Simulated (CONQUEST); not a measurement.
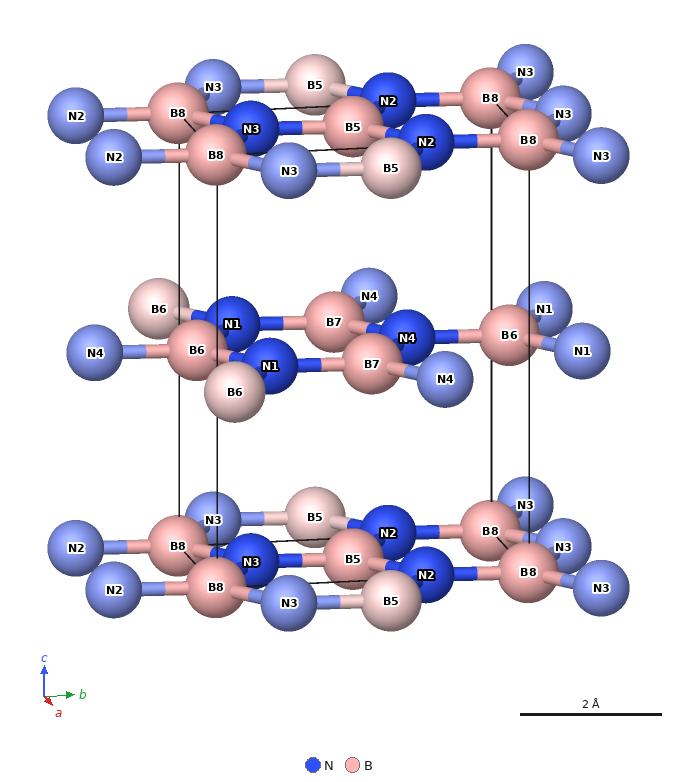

The input geometry (ball-and-stick view of the cell of the calculation, seen slightly off an axis; neighbours outside the cell are drawn fainter; atoms are numbered from 1 in the order of the input).

# Geometry relaxation, with input and output: BN (part 1 of 2)

System: BN (P1, 8 atoms in the cell).
Method: Kohn-Sham DFT of a periodic cell, LDA, PseudoDojo NC LDA, no spin polarisation (CONQUEST 1.3).

The structure derives from a Materials Project entry. It belongs to a series of runs on one base structure; here: volume scaled by 1.15.

## Log
```
Simulation cell dimensions:     4.9800 a0 x     8.5922 a0 x    11.9683 a0

      Atomic coordinates (a0)
         Atom         X         Y         Z  Species
            1    0.0396    1.4440    6.0739        1
            2    0.0396    5.7401    0.0898        1
            3    2.5296    1.4440    0.0898        1
            4    2.5296    5.7401    6.0739        1
            5    2.3937    4.2795   11.9575        2
            6    2.3937    8.5756    5.9734        2
            7    4.8837    4.2795    5.9734        2
            8    4.8837    8.5756   11.9575        2

         Monkhorst-Pack mesh:   6 x   4 x   3 gamma-centred
        This calculation includes non-local pseudopotentials,
         with a maximum core radius of      6.81425162

    Job title: BN
    Job to be run: SQNM atomic relaxation

    Ground state search:
      Support functions represented with PAO basis
      1:1 PAO to SF mapping
      Non-spin-polarised electrons
      Solving for the K matrix using diagonalisation
      Using order  2 Methfessel-Paxton smearing

    Integration grid size:     32 x   48 x   60

    Integration grid spacing:  0.156 a0 x 0.179 a0 x 0.199 a0

    Number of species:  2
    --------------------------------------------------------
    |   #  mass (au)  Charge (e)  SF Rad (a0)  NSF  Label  |
    --------------------------------------------------------
    |   1     14.010       5.000        5.785    4  N      |
    |   2     10.810       3.000        7.181    4  B      |
    --------------------------------------------------------
          SCF tolerance:                 0.00000100
          SCF iterations:               100

    LibXC version:  6. 2. 2
    Using the LDA functional Slater exchange
    Using the LDA functional Perdew & Wang

           radial cut-off to be used is taken to be max PAO cut-off radius for this species:    5.483972

           greatest ang. mom. for making density from PAOs:  1

           radial cut-off to be used is taken to be max PAO cut-off radius for this species:    6.814252

           greatest ang. mom. for making density from PAOs:  1
    Minimum blocs/proc is     1440. Maximum blocs/proc is     1440
    set_atom_dens: In set_atomic_density, electrons :      32.000000000000
 matrix_size & matrix_size_padH =           32          32

    Screened ion int: energy:     -36.321024420226 Ha

    sqnm: starting SQNM atomic relaxation
    sqnm: Tolerance:   0.0010 Ha/a0 Maximum steps:   30
      PulayMixSC: Starting Pulay mixing, A_up =  0.500 A_dn =  0.500
      PulayMixSC: Spin non-polarised calculation.
          Harris-Foulkes Energy            :       -53.402242641854485 Ha
          Free Energy (E-TS)               :       -53.402239890762949 Ha
      PulayMixSC: Pulay iteration     1 residual:              0.82223E-02
          Harris-Foulkes Energy            :       -53.315254860524163 Ha
          Free Energy (E-TS)               :       -53.315252051448510 Ha
      PulayMixSC: Pulay iteration     2 residual:              0.34260E-02
          Harris-Foulkes Energy            :       -53.304938793208343 Ha
          Free Energy (E-TS)               :       -53.304935984805880 Ha
      PulayMixSC: Pulay iteration     3 residual:              0.10517E-02
          Harris-Foulkes Energy            :       -53.304592414666317 Ha
          Free Energy (E-TS)               :       -53.304589603904567 Ha
      PulayMixSC: Pulay iteration     4 residual:              0.11934E-03
          Harris-Foulkes Energy            :       -53.304574987461507 Ha
          Free Energy (E-TS)               :       -53.304572175306106 Ha
      PulayMixSC: Pulay iteration     5 residual:              0.21353E-04
          Harris-Foulkes Energy            :       -53.304574146377227 Ha
          Free Energy (E-TS)               :       -53.304571335842653 Ha
      PulayMixSC: Pulay iteration     6 residual:              0.20762E-05
          Harris-Foulkes Energy            :       -53.304574633366371 Ha
          Free Energy (E-TS)               :       -53.304571820899540 Ha
      PulayMixSC: Pulay iteration     7 residual:              0.53480E-06
      PulayMixSC: Reached SCF tolerance of  0.53480E-06 after      7 iterations
      | Number of electrons      =        32.000005
      | GS Energy with kT -> 0   =       -53.304572524016251 Ha
      | Free Energy as E-TS      =       -53.304571820899540 Ha
      |* Harris-Foulkes energy   =       -53.304574633366371 Ha
      |* DFT total energy        =       -53.304574632485803 Ha

      force: Forces on atoms (Ha/a0)
      force:  Atom   X              Y              Z
      force:     1  -0.0531694584  -0.0085774416  -0.0105280109
      force:     2  -0.0531694584  -0.0085774416  -0.0105280109
      force:     3  -0.0531694584  -0.0085774416  -0.0105280109
      force:     4  -0.0531694584  -0.0085774416  -0.0105280109
      force:     5   0.0534019602   0.0086135473   0.0105434665
      force:     6   0.0534019602   0.0086135473   0.0105434665
      force:     7   0.0534019602   0.0086135473   0.0105434665
      force:     8   0.0534019602   0.0086135473   0.0105434665

      force: Maximum force :        0.05340196(Ha/a0) on atom         7 in x direction
      force: Force Residual:        0.05499332 Ha/a0
      force: Total stress:         21.02783738     8.66731225     1.22386062 GPa
                             8.66731225    17.11485789    -0.00994611
                             1.22386062    -0.00994611     8.69262616
      force: Average pressure:    -15.61177381 GPa

      get_E_and_F: Change in energy during last step of electronic optimisation: -0.48699E-06

    GeomOpt - Iter:    0 MaxF:   0.05340196 Ha/a0 E:     -53.30457463 Ha dE:     0.00000000 Ha

      back_lm: Initial energy is       -53.304575 Ha
      PulayMixSC: Starting Pulay mixing, A_up =  0.500 A_dn =  0.500
      PulayMixSC: Spin non-polarised calculation.
          Harris-Foulkes Energy            :       -53.320226725089213 Ha
          Free Energy (E-TS)               :       -53.320223938655928 Ha
      PulayMixSC: Pulay iteration     1 residual:              0.42746E-03
          Harris-Foulkes Energy            :       -53.319993583811140 Ha
          Free Energy (E-TS)               :       -53.319990798222733 Ha
      PulayMixSC: Pulay iteration     2 residual:              0.19304E-03
          Harris-Foulkes Energy            :       -53.319936893977356 Ha
          Free Energy (E-TS)               :       -53.319934110731104 Ha
      PulayMixSC: Pulay iteration     3 residual:              0.43373E-04
          Harris-Foulkes Energy            :       -53.319934739665037 Ha
          Free Energy (E-TS)               :       -53.319931956699108 Ha
      PulayMixSC: Pulay iteration     4 residual:              0.11691E-04
          Harris-Foulkes Energy            :       -53.319934438069211 Ha
          Free Energy (E-TS)               :       -53.319931655976688 Ha
      PulayMixSC: Pulay iteration     5 residual:              0.56571E-06
      PulayMixSC: Reached SCF tolerance of  0.56571E-06 after      5 iterations
      | Number of electrons      =        32.000003
      | GS Energy with kT -> 0   =       -53.319932351499816 Ha
      | Free Energy as E-TS      =       -53.319931655976688 Ha
      |* Harris-Foulkes energy   =       -53.319934438069211 Ha
      |* DFT total energy        =       -53.319934437625669 Ha
      get_E_and_F: Change in energy during last step of electronic optimisation:  0.30160E-06

      force: Forces on atoms (Ha/a0)
      force:  Atom   X              Y              Z
      force:     1  -0.0118911932  -0.0066155543  -0.0086015532
      force:     2  -0.0118911932  -0.0066155543  -0.0086015532
      force:     3  -0.0118911932  -0.0066155543  -0.0086015532
      force:     4  -0.0118911932  -0.0066155543  -0.0086015532
      force:     5   0.0118470930   0.0066039059   0.0086042374
      force:     6   0.0118470930   0.0066039059   0.0086042374
      force:     7   0.0118470930   0.0066039059   0.0086042374
      force:     8   0.0118470930   0.0066039059   0.0086042374

      force: Maximum force :        0.01189119(Ha/a0) on atom         3 in x direction
      force: Force Residual:        0.01608028 Ha/a0
      force: Total stress:         23.04296256     1.88358426     0.21522639 GPa
                             1.88358426    20.04880543    -0.04658414
                             0.21522639    -0.04658414     8.54387878
      force: Average pressure:    -17.21188226 GPa

      back_lm: Exit after    1 iterations with energy       -53.319934 Ha

      Simulation cell dimensions:     4.9800 a0 x     8.5922 a0 x    11.9683 a0

      Atomic coordinates (a0)
         Atom         X         Y         Z  Species
            1    4.9664    1.4354    6.0634        1
            2    4.9664    5.7315    0.0792        1
            3    2.4764    1.4354    0.0792        1
            4    2.4764    5.7315    6.0634        1
            5    2.4471    4.2881   11.9681        2
            6    2.4471    8.5842    5.9839        2
            7    4.9371    4.2881    5.9839        2
            8    4.9371    8.5842   11.9681        2
    sqnm: search direction has magnitude          0.01557992

    GeomOpt - Iter:    1 MaxF:   0.01189119 Ha/a0 E:     -53.31993444 Ha dE:    -0.01535980 Ha

    Force Residual:              0.01608028 Ha/a0
    Maximum force:               0.01189119 Ha/a0
    Force tolerance:             0.00100000 Ha/a0
    Energy change:              -0.01535980 Ha
      single_step: initial energy is       -53.319934 Ha
      PulayMixSC: Starting Pulay mixing, A_up =  0.500 A_dn =  0.500
      PulayMixSC: Spin non-polarised calculation.
          Harris-Foulkes Energy            :       -53.321353666404072 Ha
          Free Energy (E-TS)               :       -53.321351138969128 Ha
      PulayMixSC: Pulay iteration     1 residual:              0.10707E-03
          Harris-Foulkes Energy            :       -53.321338772454141 Ha
          Free Energy (E-TS)               :       -53.321336256908197 Ha
      PulayMixSC: Pulay iteration     2 residual:              0.47699E-04
          Harris-Foulkes Energy            :       -53.321335495473733 Ha
          Free Energy (E-TS)               :       -53.321332987525039 Ha
      PulayMixSC: Pulay iteration     3 residual:              0.59579E-05
          Harris-Foulkes Energy            :       -53.321335040339520 Ha
          Free Energy (E-TS)               :       -53.321332534468262 Ha
      PulayMixSC: Pulay iteration     4 residual:              0.24345E-05
          Harris-Foulkes Energy            :       -53.321334833950885 Ha
          Free Energy (E-TS)               :       -53.321332329044360 Ha
      PulayMixSC: Pulay iteration     5 residual:              0.15700E-06
      PulayMixSC: Reached SCF tolerance of  0.15700E-06 after      5 iterations
      | Number of electrons      =        32.000005
      | GS Energy with kT -> 0   =       -53.321332955270989 Ha
      | Free Energy as E-TS      =       -53.321332329044360 Ha
      |* Harris-Foulkes energy   =       -53.321334833950885 Ha
      |* DFT total energy        =       -53.321334833917327 Ha
      get_E_and_F: Change in energy during last step of electronic optimisation:  0.20639E-06

      force: Forces on atoms (Ha/a0)
      force:  Atom   X              Y              Z
      force:     1  -0.0028424381  -0.0013788156  -0.0068069857
      force:     2  -0.0028424381  -0.0013788156  -0.0068069857
      force:     3  -0.0028424381  -0.0013788156  -0.0068069857
      force:     4  -0.0028424381  -0.0013788156  -0.0068069857
      force:     5   0.0028057441   0.0014105199   0.0067769226
      force:     6   0.0028057441   0.0014105199   0.0067769226
      force:     7   0.0028057441   0.0014105199   0.0067769226
      force:     8   0.0028057441   0.0014105199   0.0067769226

      force: Maximum force :        0.00680699(Ha/a0) on atom         2 in z direction
      force: Force Residual:        0.00748679 Ha/a0
      force: Total stress:         22.21332844     0.43881887     0.03899891 GPa
                             0.43881887    20.98271328    -0.10674815
                             0.03899891    -0.10674815     8.42427264
      force: Average pressure:    -17.20677145 GPa

      Simulation cell dimensions:     4.9800 a0 x     8.5922 a0 x    11.9683 a0

      Atomic coordinates (a0)
         Atom         X         Y         Z  Species
            1    4.9550    1.4289    6.0549        1
            2    4.9550    5.7250    0.0707        1
            3    2.4651    1.4289    0.0707        1
            4    2.4651    5.7250    6.0549        1
            5    2.4584    4.2947    0.0082        2
            6    2.4584    8.5908    5.9924        2
            7    4.9484    4.2947    5.9924        2
            8    4.9484    8.5908    0.0082        2
    sqnm: search direction has magnitude          0.01112248

    GeomOpt - Iter:    2 MaxF:   0.00680699 Ha/a0 E:     -53.32133483 Ha dE:    -0.00140040 Ha

    Force Residual:              0.00748679 Ha/a0
    Maximum force:               0.00680699 Ha/a0
    Force tolerance:             0.00100000 Ha/a0
    Energy change:              -0.00140040 Ha
      single_step: initial energy is       -53.321335 Ha
      PulayMixSC: Starting Pulay mixing, A_up =  0.500 A_dn =  0.500
      PulayMixSC: Spin non-polarised calculation.
          Harris-Foulkes Energy            :       -53.321831916907115 Ha
          Free Energy (E-TS)               :       -53.321829820322264 Ha
      PulayMixSC: Pulay iteration     1 residual:              0.58991E-04
          Harris-Foulkes Energy            :       -53.321827374022547 Ha
          Free Energy (E-TS)               :       -53.321825290698158 Ha
      PulayMixSC: Pulay iteration     2 residual:              0.24464E-04
          Harris-Foulkes Energy            :       -53.321826636797773 Ha
          Free Energy (E-TS)               :       -53.321824560232322 Ha
      PulayMixSC: Pulay iteration     3 residual:              0.46562E-05
          Harris-Foulkes Energy            :       -53.321827357646022 Ha
          Free Energy (E-TS)               :       -53.321825278736569 Ha
      PulayMixSC: Pulay iteration     4 residual:              0.15460E-05
          Harris-Foulkes Energy            :       -53.321826407699575 Ha
          Free Energy (E-TS)               :       -53.321824333281278 Ha
      PulayMixSC: Pulay iteration     5 residual:              0.80859E-07
      PulayMixSC: Reached SCF tolerance of  0.80859E-07 after      5 iterations
      | Number of electrons      =        32.000007
      | GS Energy with kT -> 0   =       -53.321824851885850 Ha
      | Free Energy as E-TS      =       -53.321824333281278 Ha
      |* Harris-Foulkes energy   =       -53.321826407699575 Ha
      |* DFT total energy        =       -53.321826407689173 Ha
      get_E_and_F: Change in energy during last step of electronic optimisation:  0.94995E-06
```

Launch command: `Conquest`.
